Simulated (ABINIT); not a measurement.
## Phonon calculation of Hf (part 1 of 2)

System: Hf (2 atoms in the cell).
Method: Kohn-Sham DFT of a periodic cell, LDA, JTH PAW LDA v2.0, no spin polarisation (ABINIT 10.8.3).

The structure derives from an entry of the Crystallography Open Database.

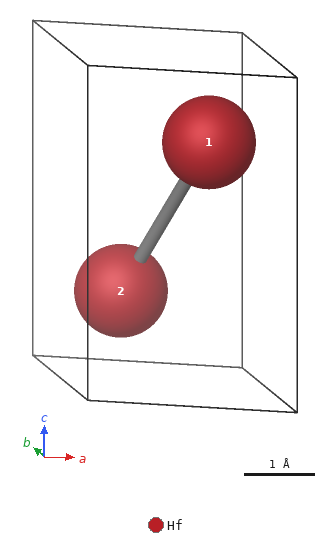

The structure (ball-and-stick view of the cell of the calculation, seen slightly off an axis; atoms are numbered from 1 in the order of the input).

**Key numbers**

```tsv
quantity	value
outcome	converged
space group (tolerance 0.01 Å)	P6₃/mmc (194)
electrons treated	24
free energy	−2736.4336 eV
Fermi energy of the self-consistent step	−1.693 eV
gap on the k-point mesh	none (metallic)
pressure	0.03 GPa
largest force (length of the vector)	under 0.001 eV/Å
hardware	1 thread of Arm Neoverse V1, 24 GiB of memory available, shared host
```

**Notes**

Spin–orbit coupling is left out, which matters for Hf.

**Input file**
```
ndtset 2

pp_dirpath "./"
pseudos "Hf.LDA_PW-JTH.xml"

acell 3*1.0
rprim
     5.9004585906     0.0000000000     0.0000000000
    -2.9502292953     5.1099470353     0.0000000000
     0.0000000000     0.0000000000     9.3272013577
ntypat 1
znucl 72
natom 2
typat 1 1
chkprim 0
chksymtnons 0
tolsym 1.0e-6
xred
            2/3            1/3            3/4
            1/3            2/3            1/4

ecut 17.0
pawecutdg 34.0
ecutsm 0.5

ngkpt 12 12 6
nshiftk 1
shiftk 0.0 0.0 0.0

ixc 7

nband 20
occopt 3
tsmear 0.1 eV

nstep 80

prteig 0
prtebands 0
prtwf 0
prtden 0
prtpot 0

kptopt1 1
tolvrs1 1.0e-11
prtwf1 1
tolwfr1 1.0e-14
nbdbuf1 4
nline1 6

rfphon2 1
rfatpol2 1 2
rfdir2 1 1 1
getwfk2 1
kptopt2 2
nqpt2 1
qpt2 0.0 0.0 0.0
tolvrs2 1.0e-8
```

**File mrgddb.in**
```
merged_DDB
Hf
2
runo_DS1_DDB
runo_DS2_DDB
```

**File anaddb.abi**
```
ddb_filepath "merged_DDB"
output_file "anaddb.abo"
outdata_prefix "ana"
asr 1
chneut 0
dipdip 0
dieflag 0
enunit 0
eivec 1
nph1l 1
qph1l 0.0 0.0 0.0 1.0
```

Launched with:
```bash
abinit run.abi > log 2>&1
mrgddb < mrgddb.in > mrgddb.log 2>&1
anaddb anaddb.abi > anaddb.log 2>&1
```

**Output**
```
.Version 10.8.3 of ABINIT
 DATASET    1 : space group P6_3/m m c (#194); Bravais hP (primitive hexag.)
================================================================================
 Values of the parameters that define the memory need for DATASET  1.
     intxc =       0    ionmov =       0      iscf =      17    lmnmax =      18
     lnmax =       6     mgfft =      36  mpssoang =       3    mqgrid =    3001
     natom =       2  nloc_mem =       2    nspden =       1   nspinor =       1
    nsppol =       1      nsym =      24    n1xccc =       1    ntypat =       1
    occopt =       3   xclevel =       1
       mpw =         971          nfft =       20736          nkpt =          76
 PAW method is used; the additional fine FFT grid is defined by:
   mgfftf=        50    nfftf =     51200
================================================================================
================================================================================

 DATASET    2 : space group P6_3/m m c (#194); Bravais hP (primitive hexag.)
================================================================================
 Values of the parameters that define the memory need for DATASET  2 (RF).
     intxc =       0      iscf =       7    lmnmax =      18     lnmax =       6
     mgfft =      36  mpssoang =       3    mqgrid =    3001     natom =       2
  nloc_mem =       2    nspden =       1   nspinor =       1    nsppol =       1
      nsym =      24    n1xccc =       1    ntypat =       1    occopt =       3
   xclevel =       1
      nfft =       20736          nkpt =         436
================================================================================
================================================================================

--------------------------------------------------------------------------------
------------- Echo of variables that govern the present computation ------------
--------------------------------------------------------------------------------
 -outvars: echo values of preprocessed input variables --------
            acell      1.0000000000E+00  1.0000000000E+00  1.0000000000E+00 Bohr
              amu      1.78490000E+02
          chkprim           0
      chksymtnons           0
             ecut      1.70000000E+01 Hartree
           ecutsm      5.00000000E-01 Hartree
           getwfk1          0
           getwfk2          1
             iscf1         17
             iscf2          7
                       outvar_i_n : Printing only first  50 k-points.
              ixc           7
           jdtset        1    2
                       outvar_i_n : Printing only first  50 k-points.
           kptopt1          1
           kptopt2          2
         kptrlatt       12    0    0      0   12    0      0    0    6
          kptrlen      5.59632081E+01
            natom           2
            nband1         20
            nband2         20
           nbdbuf1          4
           nbdbuf2          2
           ndtset           2
            ngfft          24      24      36
          ngfftdg          32      32      50
             nkpt1         76
             nkpt2        436
            nline1          6
            nline2          4
             nqpt1          0
             nqpt2          1
            nstep          80
             nsym          24
           ntypat           1
                       prtocc : prtvol=0, do not print more k-points.
                       prtocc : prtvol=0, do not print more k-points.
           occopt           3
        optdriver1          0
        optdriver2          1
        pawecutdg      3.40000000E+01 Hartree
           prtden           0
        prtebands           0
           prteig           0
            prtwf1          1
            prtwf2          0
           rfphon1          0
           rfphon2          1
            rprim      5.9004585906E+00  0.0000000000E+00  0.0000000000E+00
                      -2.9502292953E+00  5.1099470353E+00  0.0000000000E+00
                       0.0000000000E+00  0.0000000000E+00  9.3272013577E+00
          spgroup         194
           tolsym      1.00000000E-06
           tolvrs1     1.00000000E-11
           tolvrs2     1.00000000E-08
           tolwfr1     1.00000000E-14
           tolwfr2     0.00000000E+00
           tsmear      3.67493222E-03 Hartree
            typat      1  1
           useylm           1
                       outvars : Printing only first  50 k-points.
           xangst      1.5611941090E+00  9.0135583939E-01  3.7018067975E+00
                       2.0558174911E-17  1.8027116788E+00  1.2339355992E+00
            xcart      2.9502292953E+00  1.7033156784E+00  6.9954010183E+00
                       3.8849320231E-17  3.4066313569E+00  2.3318003394E+00
             xred      6.6666666667E-01  3.3333333333E-01  7.5000000000E-01
                       3.3333333333E-01  6.6666666667E-01  2.5000000000E-01
            znucl       72.00000

================================================================================

 chkinp: Checking input parameters for consistency, jdtset=   1.

 chkinp: Checking input parameters for consistency, jdtset=   2.

================================================================================
== DATASET  1 ==================================================================

--- !DatasetInfo
iteration_state: {dtset: 1, }
dimensions: {natom: 2, nkpt: 76, mband: 20, nsppol: 1, nspinor: 1, nspden: 1, mpw: 971, }
cutoff_energies: {ecut:  17.0, pawecutdg:  34.0, }
electrons: {nelect:   2.40000000E+01, charge:   0.00000000E+00, occopt:   3.00000000E+00, tsmear:   3.67493222E-03, }
meta: {optdriver: 0, ionmov: 0, optcell: 0, iscf: 17, paral_kgb: 0, }
...

 Exchange-correlation functional for the present dataset will be:
  LDA: Perdew-Wang 92 LSD fit to Ceperley-Alder data - ixc=7
  J.P.Perdew and Y.Wang, PRB 45, 13244 (1992)

 Real(R)+Recip(G) space primitive vectors, cartesian coordinates (Bohr,Bohr^-1):
 R(1)=  5.9004586  0.0000000  0.0000000  G(1)=  0.1694784  0.0978484  0.0000000
 R(2)= -2.9502293  5.1099470  0.0000000  G(2)=  0.0000000  0.1956967  0.0000000
 R(3)=  0.0000000  0.0000000  9.3272014  G(3)=  0.0000000  0.0000000  0.1072133
 Unit cell volume ucvol=  2.8122474E+02 bohr^3
 Angles (23,13,12)=  9.00000000E+01  9.00000000E+01  1.20000000E+02 degrees

 Coarse grid specifications (used for wave-functions):

 getcut: wavevector=  0.0000  0.0000  0.0000  ngfft=  24  24  36
         ecut(hartree)=     17.000   => boxcut(ratio)=   2.07951

 Fine grid specifications (used for densities):

 getcut: wavevector=  0.0000  0.0000  0.0000  ngfft=  32  32  50
         ecut(hartree)=     34.000   => boxcut(ratio)=   2.04227

--- Pseudopotential description ------------------------------------------------
- pspini: atom type   1  psp file is ./Hf.LDA_PW-JTH.xml
 Pseudopotential format is: paw10
 basis_size (lnmax)=  6 (lmn_size= 18), orbitals=   0   0   1   1   2   2
 Spheres core radius: rc_sph= 2.41119446
 Shapefunction is SIN type: shapef(r)=[sin(pi*r/rshp)/(pi*r/rshp)]**2
 Radius for shape functions =  2.41119446
 Compensation charge density is not taken into account in XC energy/potential

   4.38839564E+03                                ecore*ucvol(ha*bohr**3)
--------------------------------------------------------------------------------

================================================================================

--- !BeginCycle
iteration_state: {dtset: 1, }
solver: {iscf: 17, nstep: 80, nline: 6, wfoptalg: 10, }
tolerances: {tolwfr: 1.00E-14, tolvrs: 1.00E-11, }
...

     iter   Etot(hartree)      deltaE(h)  residm     nres2
 ETOT  1  -99.647021952184    -9.965E+01 3.135E+00 1.025E+00
 ETOT  2  -100.56349942948    -9.165E-01 2.221E-03 2.166E-01
 ETOT  3  -100.56204840856     1.451E-03 3.378E-04 1.268E-02
 ETOT  4  -100.56208113107    -3.272E-05 1.964E-05 3.794E-04
 ETOT  5  -100.56208171096    -5.799E-07 5.317E-07 1.255E-05
 ETOT  6  -100.56208164510     6.585E-08 3.431E-08 7.265E-07
 ETOT  7  -100.56208164569    -5.870E-10 2.614E-09 8.563E-08
 ETOT  8  -100.56208164538     3.080E-10 1.353E-10 3.076E-10
 ETOT  9  -100.56208164542    -3.807E-11 5.077E-13 2.951E-11
 ETOT 10  -100.56208164542    -7.674E-13 4.403E-14 2.135E-12
 ETOT 11  -100.56208164542     5.542E-13 9.935E-15 2.743E-13

 At SCF step   11  max residual=  9.94E-15 < tolwfr=  1.00E-14 AND nres2   =  2.74E-13 < tolvrs=  1.00E-11 =>converged.

 Cartesian components of stress tensor (hartree/bohr^3)
  sigma(1 1)=  3.98875745E-06  sigma(3 2)=  0.00000000E+00
  sigma(2 2)=  3.98871700E-06  sigma(3 1)=  0.00000000E+00
  sigma(3 3)= -1.11717136E-05  sigma(2 1)=  0.00000000E+00

--- !ResultsGS
iteration_state: {dtset: 1, }
comment   : Summary of ground state results
lattice_vectors:
- [  5.9004586,   0.0000000,   0.0000000, ]
- [ -2.9502293,   5.1099470,   0.0000000, ]
- [  0.0000000,   0.0000000,   9.3272014, ]
lattice_lengths: [   5.90046,    5.90046,    9.32720, ]
lattice_angles: [ 90.000,  90.000, 120.000, ] # degrees, (23, 13, 12)
lattice_volume:   2.8122474E+02
convergence: {deltae:  5.542E-13, res2:  2.743E-13, residm:  9.935E-15, diffor: null, }
etotal    :  -1.00562082E+02
entropy   :   0.00000000E+00
fermie    :  -6.22109478E-02
cartesian_stress_tensor: # hartree/bohr^3
- [  3.98875745E-06,   0.00000000E+00,   0.00000000E+00, ]
- [  0.00000000E+00,   3.98871700E-06,   0.00000000E+00, ]
- [  0.00000000E+00,   0.00000000E+00,  -1.11717136E-05, ]
pressure_GPa:   3.1326E-02
xred      :
- [  6.6667E-01,   3.3333E-01,   7.5000E-01, Hf]
- [  3.3333E-01,   6.6667E-01,   2.5000E-01, Hf]
cartesian_forces: # hartree/bohr
- [  1.09522818E-27,   6.32330286E-28,  -0.00000000E+00, ]
- [ -1.09522818E-27,  -6.32330286E-28,  -0.00000000E+00, ]
force_length_stats: {min:   1.26466057E-27, max:   1.26466057E-27, mean:   1.26466057E-27, }
...

 Integrated electronic density in atomic spheres:
 ------------------------------------------------
 Atom  Sphere_radius  Integrated_density
    1        2.41119          9.59331375
    2        2.41119          9.59331375

================================================================================

 ----iterations are completed or convergence reached----

 Mean square residual over all n,k,spin=   42.181E-16; max=  99.350E-16
 reduced coordinates (array xred) for    2 atoms
       0.666666666667      0.333333333333      0.750000000000
       0.333333333333      0.666666666667      0.250000000000
 rms dE/dt=  3.9329E-27; max dE/dt=  8.6165E-27; dE/dt below (all hartree)
    1      -0.000000000000      0.000000000000      0.000000000000
    2       0.000000000000      0.000000000000      0.000000000000

 cartesian coordinates (angstrom) at end:
    1      1.56119410895205     0.90135583938921     3.70180679748742
    2      0.00000000000000     1.80271167877842     1.23393559916247

 cartesian forces (hartree/bohr) at end:
    1      0.00000000000000     0.00000000000000    -0.00000000000000
    2     -0.00000000000000    -0.00000000000000    -0.00000000000000
 frms,max,avg= 7.3015212E-28 1.0952282E-27   0.000E+00  0.000E+00  0.000E+00 h/b

 cartesian forces (eV/Angstrom) at end:
    1      0.00000000000000     0.00000000000000    -0.00000000000000
    2     -0.00000000000000    -0.00000000000000    -0.00000000000000
 frms,max,avg= 3.7545932E-26 5.6318898E-26   0.000E+00  0.000E+00  0.000E+00 e/A
 length scales=  1.000000000000  1.000000000000  1.000000000000 bohr
              =  0.529177210544  0.529177210544  0.529177210544 angstroms
 Fermi (or HOMO) energy (hartree) =  -0.06221   Average Vxc (hartree)=  -0.43910
 Eigenvalues (hartree) for nkpt=  76  k points:
 kpt#   1, nband= 20, wtk=  0.00116, kpt=  0.0000  0.0000  0.0000 (reduced coord)
  -2.32981   -2.32616   -1.20096   -1.16644   -1.16644   -1.16047   -1.16047   -1.16013
  -0.34055   -0.20653   -0.02360   -0.01999   -0.01999   -0.00815    0.01298    0.01298
   0.03775    0.03775    0.14642    0.14642
      occupation numbers for kpt#   1
   2.00000    2.00000    2.00000    2.00000    2.00000    2.00000    2.00000    2.00000
   2.00000    2.00000    0.00005    0.00002    0.00002    0.00000    0.00000    0.00000
   0.00000    0.00000    0.00000    0.00000
 prteigrs : prtvol=0 or 1, do not print more k-points.
```
